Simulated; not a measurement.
# MnGaGe (P4/nmm): notebook

One crystal, MnGaGe, is run at these levels: LDA, r2SCAN; tasks: relaxation of cell and atoms.

All numbers are computed with an electronic-structure code; they aren't measurements. Logs are shortened: lines on timing, memory, paths and dates and some standing lists are left out, and cuts for length are marked.

### Step 1. The crystal as given

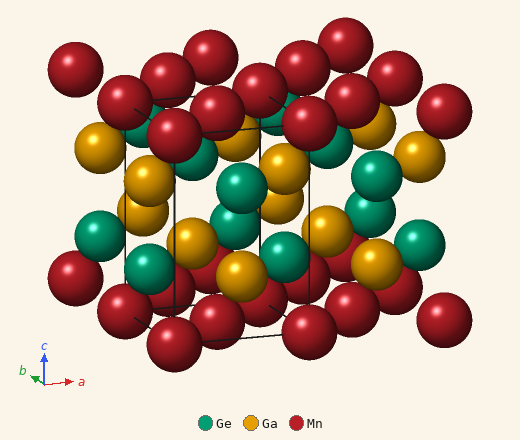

The structure, seen slightly off an axis (germanium teal, gallium amber, manganese red).

The cell is a database's computed one.

### Step 2. Relaxation of cell and atoms, LDA, collinear spin, ferromagnetic start

input.yaml

```yaml
crystal:
  lattice:
    - [3.945957, 0.0, 0.0]
    - [0.0, 3.945957, 0.0]
    - [0.0, 0.0, 5.910882]
  atoms:
    - { symbol: Ge, position: [0.5, 0.0, 0.719053] }
    - { symbol: Ge, position: [0.0, 0.5, 0.280947] }
    - { symbol: Ga, position: [0.5, 0.0, 0.296227] }
    - { symbol: Ga, position: [0.0, 0.5, 0.703773] }
    - { symbol: Mn, position: [0.5, 0.5, 0.0], spin: 4.0 }
    - { symbol: Mn, position: [0.0, 0.0, 0.0], spin: 4.0 }
hamiltonian:
  xc: lda
  pseudopotentials: { kind: paw }
magnetization:
  spin_polarized: true
kpoints:
  mp_grid: { grid: [7, 7, 5] }
scf:
  occupations: { method: fermi_dirac, width: 0.05 }
output:
  forces: true
  stress: true
  eigenvalues: true
relax:
  f_tol: 0.01
  max_steps: 40
  cell: { stress_tol: 0.05 }
```

Potentials or basis: built-in PAW.

Command:

```bash
$ dft run input.yaml --threads 2 --pin off --max-ram 5632MiB --backend cpu --events-out ev --progress --plain --runs-dir out
```

Standard output:

```text
Warning: RAYON_NUM_THREADS=2 ignored (pool sized by the plan → 2); use --threads N
Engine: dft, aarch64-unknown-linux-gnu
Pseudopotentials: kind: paw
Pseudopotential: Ge, paw, valence charge 14, recommended cutoff 420 eV (normal), Ge.paw
Pseudopotential: Ga, paw, valence charge 13, recommended cutoff 420 eV (normal), Ga.paw
Pseudopotential: Mn, paw, valence charge 15, recommended cutoff 420 eV (normal), Mn.paw
Functional definition: SPW92
  exchange = slater_x
  correlation = pw_c
Crystal: 6 atoms, lattice volume = 92.036 Å³
Basis set: ecut = 420 eV, 1803 PW (Γ)
Bands: 56, of which v1, the nominal top of the filled ones, is band 42 counted from 1 (41 counted from 0)
Symmetry: 16 space group operations
Space group: P4/nmm (ITA 129), of the structure as read, at distance tolerance 4.5e-5 Å
Magnetic group: BNS 129.411 (UNI 1071), of the structure as read, at distance tolerance 4.5e-5 Å
k-points: 30 of 245
Non-local potential: Ge, projectors of the file, l = 0: 2, l = 1: 2, l = 2: 3, l = 3: 1
Non-local potential: Ga, projectors of the file, l = 0: 2, l = 1: 2, l = 2: 3, l = 3: 1
Non-local potential: Mn, projectors of the file, l = 0: 3, l = 1: 2, l = 2: 3, l = 3: 1
PAW form: soft (Blöchl's): semilocal exchange-correlation on the pseudo side does not see the compensation charge
PAW frozen core: Ge, regenerated for the run's functional, and the local potential with it (the file was generated under x = pbe(κ = 0.804, μ = 0.2195149727645171), c = pbe(β = 0.06672455060314922))
PAW frozen core: Ga, regenerated for the run's functional, and the local potential with it (the file was generated under x = pbe(κ = 0.804, μ = 0.2195149727645171), c = pbe(β = 0.06672455060314922))
PAW frozen core: Mn, regenerated for the run's functional, and the local potential with it (the file was generated under x = pbe(κ = 0.804, μ = 0.2195149727645171), c = pbe(β = 0.06672455060314922))
PAW one-centre angular grid: Ge, 590 points (default); XC on 64 Gauss nodes
PAW one-centre angular grid: Ga, 590 points (default); XC on 64 Gauss nodes
PAW one-centre angular grid: Mn, 590 points (default); XC on 64 Gauss nodes
Initial density: superposition of atomic densities (chi_scale 0.1, normalization cell)
Starting moments: Σ|m| = 8 μB on 2 of 6 sites
Initial wavefunctions: pseudopotential atomic-orbital guess
Functional: x = slater, c = lda
iter 1 solved again at ethr=2.22e-3 eV; its pass at ethr=3.10e-3 eV (dr2=1.87e0 eV) is discarded
SCF iter   1: F=—  HF=-23525.959776 eV  |F-HF|=—  |Δ(HF+E_count)|=         —  Δρ=3.66e-2 (↑3.66e-2 ↓2.73e-2)  dr2=1.88e0  dr2_m=6.00e-1  M=6.238 μB ∫|m|=6.966 μB  β_m=0.30  ethr=2.22e-3  ⟨swp⟩=1.4  Hψ=14954  notcnv=0
Mixer restart at iter 1: flushing history
preconditioner: auto → Kerker (q_TF=auto, 2.687 Å⁻¹)  [metal: Δε(μ)=0.007 eV  Ē_g=17.196 eV  σ=0.050 eV  W_gap=0.04  n_scr=36 (ndim 8)  ℏωp=31.9 eV  f_vac=0.000  D(μ)=3.71/eV (n_scr^D=36)]
spin=Collinear: Kerker preconditioning applied to the charge; magnetization (m = ρ↑ − ρ↓) channel mixes plain (no charge-response kernel on spin).
SCF iter   2: F=—  HF=-23526.316598 eV  |F-HF|=—  |Δ(HF+E_count)|=   3.57e-1  Δρ=2.87e-2 (↑2.19e-2 ↓2.87e-2)  dr2=1.81e0  dr2_m=3.98e-1  M=5.990 μB ∫|m|=6.820 μB  β_m=0.65  ethr=2.22e-3  ⟨swp⟩=2.0  Hψ=4159  notcnv=0  defer=1
SCF iter   3: F=—  HF=-23527.692367 eV  |F-HF|=—  |Δ(HF+E_count)|=    1.38e0  Δρ=2.86e-2 (↑1.30e-2 ↓2.86e-2)  dr2=1.88e0  dr2_m=2.96e-1  M=5.489 μB ∫|m|=6.408 μB  β_m=0.24  ethr=2.16e-3  ⟨swp⟩=2.2  Hψ=4195  notcnv=0  defer=1
SCF iter   4: F=—  HF=-23528.168011 eV  |F-HF|=—  |Δ(HF+E_count)|=   4.76e-1  Δρ=1.96e-2 (↑1.96e-2 ↓1.79e-2)  dr2=7.14e-1  dr2_m=2.56e-1  M=5.128 μB ∫|m|=5.991 μB  β_m=0.51  ethr=2.16e-3  ⟨swp⟩=2.1  Hψ=4455  notcnv=0  defer=284
SCF iter   5: F=—  HF=-23528.371620 eV  |F-HF|=—  |Δ(HF+E_count)|=   2.04e-1  Δρ=1.30e-2 (↑1.30e-2 ↓5.13e-3)  dr2=1.22e-1  dr2_m=5.42e-2  M=4.505 μB ∫|m|=5.233 μB  β_m=0.64  ethr=8.51e-4  ⟨swp⟩=3.3  Hψ=5560  notcnv=0  defer=292
[... 98 lines left out ...]
SCF iter  10: F=—  HF=-23528.759891 eV  |F-HF|=—  |Δ(HF+E_count)|=   1.66e-9  Δρ=1.17e-7 (↑1.17e-7 ↓9.96e-8)  dr2=3.23e-11  dr2_m=4.49e-12  M=3.052 μB ∫|m|=3.383 μB  β_m=0.94  ethr=3.55e-12  ⟨swp⟩=2.1  Hψ=5810  notcnv=0
SCF iter  11: F=-23528.759891 eV  HF=-23528.759891 eV  |F-HF|=1.09e-11  |Δ(HF+E_count)|=  2.55e-11  Δρ=6.04e-8 (↑5.81e-8 ↓6.04e-8)  dr2=1.25e-11  dr2_m=8.03e-15  M=3.052 μB ∫|m|=3.383 μB  ethr=1.00e-12  ⟨swp⟩=3.0  Hψ=10048  notcnv=0
SCF 6 converged in 11 iterations: F = -23528.759891 eV  dr2 = 1.25e-11
relax step   6: F+E_penalty+E_count = -23528.75989126 eV  Δ(F+E_penalty+E_count) = +2.078e-3 eV  max|allowed force component| = 1.469e-3 eV/Å  Δτ_max = 0.0000 Å  P = -0.008 GPa  Ω = 83.854 Å³  stress off target by 1.14e-2 GPa  SCF on the basis re-selected at this cell (its energy is not comparable with the rows above)  (11 SCF iters)
basis re-selected at this cell: Δ(F+E_penalty+E_count) = +2.078e-3 eV, ΔP = -0.005 GPa vs the last step (what re-selecting the basis moved, of the pressure what is left beyond the Pulay correction that the steps carried, after the strain that the cell walked since its last selection, with what the two solves' SCF thresholds leave and, on support functions, any second-order correction that the steps lacked; it is no measure of the basis error at this ecutwfc). This SCF's stress stands 1.14e-2 GPa from its target on what of the cell is left free (relax.cell.stress_tol is 5.00e-2 GPa) and its largest allowed force component is 1.47e-3 eV/Å (relax.f_tol is 1.00e-2 eV/Å): within both
SCF converged after 11 iterations
Magnetization: 3.0525 μB (43.5262 up, 40.4738 down)
Absolute magnetization: 3.3816 μB (∫|ρ↑−ρ↓|, with the PAW one-centre terms)
Spin contamination: 0.0716 ħ² per cell (⟨S²⟩ above its minimum at these occupations)
Per-site moments (μB) at R_I (Å): [(-0.0340665061385639, 1.0137468377704157), (-0.03406650613856408, 1.0137468377704155), (-0.01081495806707721, 1.0137468377704157), (-0.010814958067077222, 1.0137468377704155), (1.508720902185459, 1.018243271798268), (1.50872090218546, 1.018243271798268)]
Free energy (F): -23528.759891 eV
Harris-Foulkes:  -23528.759891 eV  (|F-HF|=1.09e-11)
Internal energy: -23528.721092 eV  (E = F + TS)
E sigma→0 (E₀):  -23528.740491 eV
Entropy (-TS):   -0.038800 eV (-6.467 meV/atom)
Fermi energy:    14.644730 eV
--- Per-component energies (eV) ---
  E_band       = -558.341743
  E_kinetic    = 1086.161857
  E_local      = -11551.852229  (includes V_loc(G=0)·N_el)
  E_nonlocal   = 2187.310637
  E_hartree    = 5165.089420
  E_xc         = -523.107848
  E_vxc        = -550.093824  (∫ρ·V_xc dr)
  E_paw        = -10193.252308  (= ΣΔE_a)
  E_vpaw       = -2060.047803  (= ΣTr[D̂ρ^β])
  E_aug_tail   = 0.000415  (compensation charges beyond the density's cutoff)
  E_ewald      = -9707.112554
  E_core_change = 8.041518  (= ΣΔE_core)
  E_smearing   = -0.038800  (= −TS)
  E_closure    = -0.000000  (closes the sum)
  Σ components = -23528.759891   (vs F -23528.759891, Δ=0.00e0)
--- Forces (eV/Å), atoms counted from 1 ---
  atom   1  Ge    -0.00000000     0.00000000     0.00146859
  atom   2  Ge     0.00000000     0.00000000    -0.00146859
  atom   3  Ga     0.00000000     0.00000000    -0.00074695
  atom   4  Ga    -0.00000000     0.00000000     0.00074695
  atom   5  Mn     0.00000000     0.00000000     0.00000000
  atom   6  Mn    -0.00000000     0.00000000    -0.00000000
  max |Σ_I F_I| component: 4.34e-19 eV/Å
--- Stress (GPa, compression-positive) ---
       -0.006525      -0.000000      -0.000000
       -0.000000      -0.006525      -0.000000
       -0.000000      -0.000000      -0.011351
  P = ⅓ Tr σ = -0.0081 GPa (-0.081 kbar)
--- Band table (eV; the first three rows and the last of 60) ---
  k-point 0 ↑: bands = ["-64.4193", "-64.3853", "-33.6549", "-33.6549", "-33.5267", "-33.5054", "-33.5054", "-33.4893", "-9.9943", "-9.9861", "-9.9838", "-9.9773", "-9.9505", "-9.9505", "-9.9433", "-9.9421", "-9.9421", "-9.9371", "-0.4727", "-0.4217", "-0.3866", "-0.3812", "-0.3650", "-0.3650", "-0.3541", "-0.3398", "-0.3345", "-0.3345", "1.7498", "5.3857", "7.9082", "8.6171", "10.8828", "10.8828", "11.7558", "11.7558", "11.7941", "12.4175", "13.2251", "13.3482", "13.5285", "13.5285", "14.2523", "14.5625", "15.2863", "17.9417", "17.9417", "18.8148", "19.1331", "19.9790", "19.9790", "20.1140", "20.7168", "21.2364", "21.2364", "24.7665"]
  k-point 1 ↑: bands = ["-64.4193", "-64.3853", "-33.6549", "-33.6549", "-33.5267", "-33.5054", "-33.5054", "-33.4893", "-9.9935", "-9.9869", "-9.9832", "-9.9779", "-9.9506", "-9.9506", "-9.9426", "-9.9421", "-9.9421", "-9.9370", "-0.4638", "-0.4186", "-0.3897", "-0.3793", "-0.3650", "-0.3650", "-0.3560", "-0.3447", "-0.3344", "-0.3344", "1.9374", "4.5945", "8.3524", "9.2598", "10.6387", "10.6387", "11.7944", "11.8393", "12.1830", "12.1830", "13.1474", "13.3940", "13.5341", "13.5341", "14.2522", "15.2863", "15.4363", "17.0316", "17.0316", "18.4904", "18.5910", "19.7301", "20.2031", "20.8708", "20.8708", "21.7613", "21.7613", "24.4849"]
  k-point 2 ↑: bands = ["-64.4193", "-64.3853", "-33.6549", "-33.6549", "-33.5268", "-33.5054", "-33.5054", "-33.4893", "-9.9915", "-9.9889", "-9.9820", "-9.9791", "-9.9506", "-9.9506", "-9.9420", "-9.9420", "-9.9414", "-9.9368", "-0.4464", "-0.4109", "-0.3971", "-0.3752", "-0.3651", "-0.3651", "-0.3601", "-0.3562", "-0.3343", "-0.3343", "2.4948", "3.4341", "8.5611", "10.4046", "10.4046", "10.6535", "11.3731", "11.7948", "12.7773", "12.7773", "12.7957", "13.4728", "13.5957", "13.5957", "14.2520", "15.2863", "15.9519", "15.9519", "16.7191", "17.0570", "18.0631", "19.2515", "20.2813", "21.8828", "21.8828", "23.0001", "23.0001", "23.4471"]
  k-point 29 ↓: bands = ["-62.7965", "-62.7947", "-32.1220", "-32.1141", "-31.9529", "-31.9509", "-31.9326", "-31.9245", "-9.9992", "-9.9990", "-9.9836", "-9.9835", "-9.9597", "-9.9593", "-9.9524", "-9.9520", "-9.9415", "-9.9413", "-0.4790", "-0.4788", "-0.3744", "-0.3728", "-0.3532", "-0.3496", "-0.3470", "-0.3456", "-0.3413", "-0.3411", "5.4940", "5.7622", "7.6204", "7.9924", "9.1245", "9.8070", "10.0360", "10.5487", "12.5002", "12.5563", "13.3365", "13.4571", "14.5795", "14.7083", "15.2967", "15.3125", "16.6602", "16.7377", "17.6280", "17.8820", "19.8443", "20.6514", "20.6770", "21.5477", "23.6159", "23.7326", "24.3168", "24.8904"]
--- Relaxed structure (5 steps of the walk, 5 accepted, 1 SCFs on fresh bases) ---
  F+E_penalty+E_count = -23528.75989126 eV   max|allowed force component| = 1.469e-3 eV/Å   (the final SCF, on the basis selected at the relaxed cell)
  cell:  # Å, volume = 83.8541 Å³
    - [3.857516436404885, -1.4728162196113517e-33, 0.0]
    - [-1.4728162196113517e-33, 3.857516436404885, 0.0]
    - [0.0, 0.0, 5.635193055039337]
  atoms:
    - { symbol: Ge, position: [0.5, 5.084133013622581e-37, 0.7266236171436588] }
    - { symbol: Ge, position: [-2.6310388345494975e-35, 0.5, 0.2733763828563415] }
    - { symbol: Ga, position: [0.5, 5.084133013622581e-37, 0.29051289874210634] }
    - { symbol: Ga, position: [1.0295369352585042e-35, 0.5, 0.7094871012578938] }
    - { symbol: Mn, position: [0.5, 0.5, -7.336990807703519e-20] }
    - { symbol: Mn, position: [1.5633709016888338e-35, -5.5925463149844456e-36, -7.336990807703519e-20] }
```

It took 91 s on 2 threads of Arm Neoverse V2, shared host; peak memory 0.57 GiB.

What came out:

- Free energy: -23528.7599 eV
- Relaxed volume: 13.98 Å³/atom
- Relaxed cell: a = 3.858 Å, b = 3.858 Å, c = 5.635 Å, α = 90.00°, β = 90.00°, γ = 90.00°
- Space group after relaxing (to 0.05 Å): P4/nmm (No. 129)
- Energy gained by relaxing: 61.2 meV/atom
- Ionic steps: 6
- Pressure after relaxing: 0.0 GPa
- Band gap on the k mesh: none (metal or under the smearing width)
- Net moment: 3.05 μB per cell
- Absolute moment: 3.38 μB per cell
- Site moments: Ge -0.03; Ga -0.01; Mn +1.51 μB

Step by step:
| step | energy change (eV) | largest force (eV/Å) | volume (Å³) |
| --- | --- | --- | --- |
| 1 | 0.0000 | 0.5537 | 92.04 |
| 2 | -0.3316 | 0.3692 | 84.68 |
| 3 | -0.3663 | 0.0815 | 83.14 |
| 4 | -0.3688 | 0.0542 | 83.88 |
| 5 | -0.3695 | 0.0015 | 83.85 |
| 6 | -0.3674 | 0.0015 | 83.85 |

Final structure:
```xyz
6
Lattice="3.8575 0.0000 0.0000 0.0000 3.8575 0.0000 0.0000 0.0000 5.6352" Properties=species:S:1:pos:R:3 pbc="T T T"
Ge    1.9288    0.0000    4.0947
Ge    0.0000    1.9288    1.5405
Ga    1.9288    0.0000    1.6371
Ga    0.0000    1.9288    3.9981
Mn    1.9288    1.9288    0.0000
Mn    0.0000    0.0000    0.0000
```

Levels at points of the mesh, in eV from the Fermi level:
Spin up:
```tsv
k point	band 40	band 41	band 42	band 43	band 44	band 45	band 46	band 47
(0.00, 0.00, 0.00)	-1.30	-1.12	-1.12	-0.39	-0.08	0.64	3.30	3.30
```
Spin down:
| k point | band 36 | band 37 | band 38 | band 39 | band 40 | band 41 | band 42 | band 43 | band 44 | band 45 |
| --- | --- | --- | --- | --- | --- | --- | --- | --- | --- | --- |
| (0.00, 0.00, 0.00) | -2.82 | -2.00 | -1.95 | -0.48 | -0.40 | -0.08 | 0.26 | 0.26 | 1.31 | 1.77 |

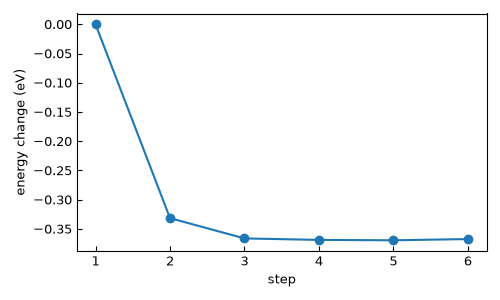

Energy along the run.

Caveat: the plane-wave basis is chosen anew once the cell has moved, so the energies of steps on either side of that aren't comparable; the PAW data sets come from PBE, with cores solved anew for the run's functional, which leaves a small shift of forces and pressure.

(Part 1 of 2 ends here.)
